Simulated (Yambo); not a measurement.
System: fluorite-type CdF₂, space group Fm-3m, 3 atoms in the primitive cell; cubic a = 5.388 Å. Starting point: PBEsol, PseudoDojo 0.4.1 SR PBEsol standard, no spin polarisation, no spin-orbit coupling, 4×4×4 k mesh, 1388 eV cutoff, fixed occupations (Yambo 5.3.0). Many-body step: HF with cutoff of exchange and Vxc 102 Ry.

In PBEsol the smallest gap over these k points is 2.96 eV, with direct gaps of 3.44 eV at Γ, 7.47 eV at L and 7.98 eV at W.

Q: What does HF give?

A: Over the k points that were corrected, the smallest gap goes from 2.96 eV in PBEsol (W to Γ) to 15.04 eV in HF (W to Γ), a change of +12.08 eV (+409 %). Counted from the valence top, the lowest empty level moves by +12.08 eV at Γ, +12.91 eV at L and +13.46 eV at W; over the 8 points that were corrected the shifts run from +11.89 to +13.46 eV: a spread of 1.57 eV on a mean of 12.69 eV, so one scissor shift doesn't describe this level. Only two empty levels a point were corrected, so a higher one could drop under them. The top filled level also moves against the valence top, by −0.13 eV at Γ.

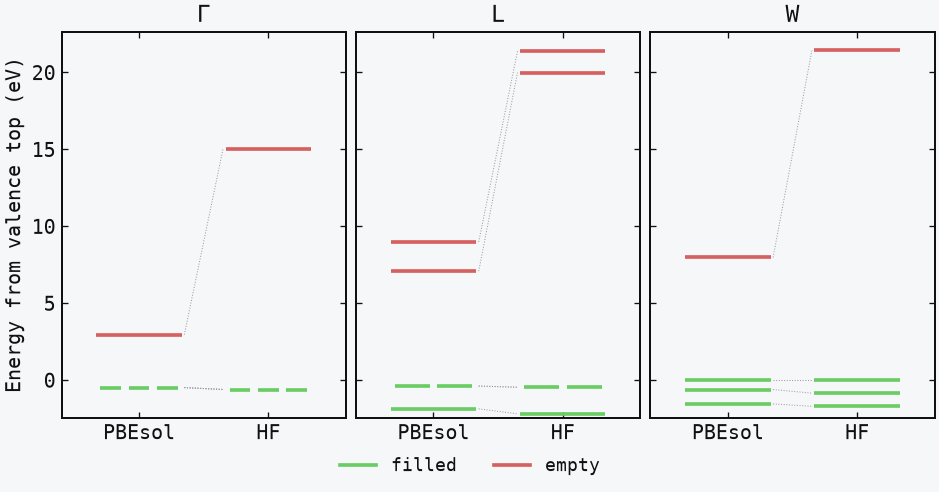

Levels at Γ, L and W in PBEsol and in HF, each set counted from its own valence top. Only the states that were corrected are drawn, so degenerate partners can be missing.

| k point | PBEsol direct gap (eV) | HF direct gap (eV) |
| --- | --- | --- |
| Γ | 3.44 | 15.65 |
| L | 7.47 | 20.45 |
| W | 7.98 | 21.44 |

Hartree-Fock has no screening and overstates gaps by far. The k mesh is coarse (spacing up to 0.50 Å⁻¹), so the values aren't converged.

Timing: the Yambo run behind this (3 atoms in its input) needed 16 s of wall time on one thread of Arm Neoverse V1. The host was shared with other jobs, which can slow a run. The ground-state run before it isn't counted.
